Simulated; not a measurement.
The coordinates of a crystal:

```
C O
1.0
     4.59463    0.00000    0.00000
     0.00000    4.59463    0.00000
    -4.02046    0.00000    4.78481
C O
2 4
Direct
  0.00000 0.00000 0.00000
  0.00000 0.50000 0.50000
  0.82590 0.17787 0.00801
  0.17410 0.82213 0.99199
  0.17410 0.67787 0.49199
  0.82590 0.32213 0.50801
```

What does this file describe?

This is CO₂. Space group P2_1/c (No. 14), lattice primitive monoclinic. In the cell are 2 C, 4 O, which makes 2 formula units. Around each C lie two O in a linear arrangement at 1.17 Å. O is linked to one C at 1.17 Å. The bonds build separate CO2 groups.

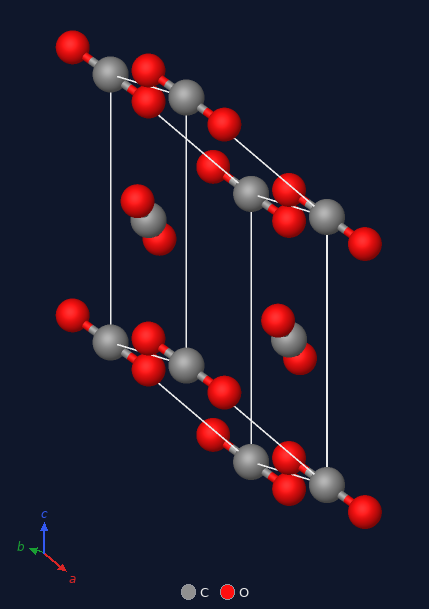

Figure: ball-and-stick view slightly off an axis. The box is the conventional unit cell; atoms on or close to its faces, edges and corners are drawn wherever they repeat. Finite groups of bonded atoms are drawn whole.

The cell started as a structure listed in the Materials Project. Later steps of the study changed the cell or its atoms. It was run through an electronic-structure code as a DFT input.

Timing: the run behind this (6 atoms in its input, 2 SCF iterations) took 26 s on one thread (processor not recorded). The program was a development build.
